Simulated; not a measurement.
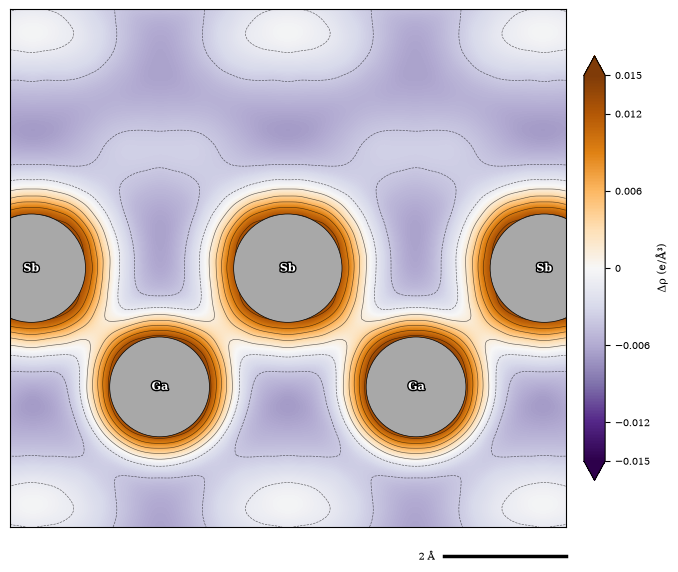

GaSb. Difference of the valence pseudo-densities of two functionals at the same geometry, on the (110) plane of the calculation cell: one of B3LYP and PBEsol0 less the other.

Space group I-4m2; a cell that goes back to a database of computed crystals (as listed there, or changed since), not necessarily the ambient phase.

Both computed with an electronic-structure code (plane waves, PAW), on the same k-point mesh. Grey discs cover the atomic cores.

```
CELL_PARAMETERS angstrom
-2.75343 2.75343 1.59071
2.75343 -2.75343 1.59071
2.75343 2.75343 -1.59071
ATOMIC_POSITIONS crystal
Sb 0.00000 0.00000 0.00000
Ga 0.75000 0.25000 0.50000
```

Question: Which was subtracted from which, and what does the map show?

Answer: It is B3LYP less PBEsol0. Against PBEsol0, B3LYP gives more density around Sb (+0.009 e/Å³ on average at 1.0 Å from the nucleus), more density around Ga (+0.009 e/Å³ on average at 1.0 Å from the nucleus) and less density in the space between the atoms (−0.004 e/Å³ on average).

Wall time of the runs with 2 atoms in the input: PBEsol0 single point, 18 s; B3LYP single point, 25 s. They ran on one NVIDIA H100 GPU, with 2 threads of AMD EPYC 7R13 (Zen 3). Each time covers all that its run computed. The hosts were shared, and the program was a development build.
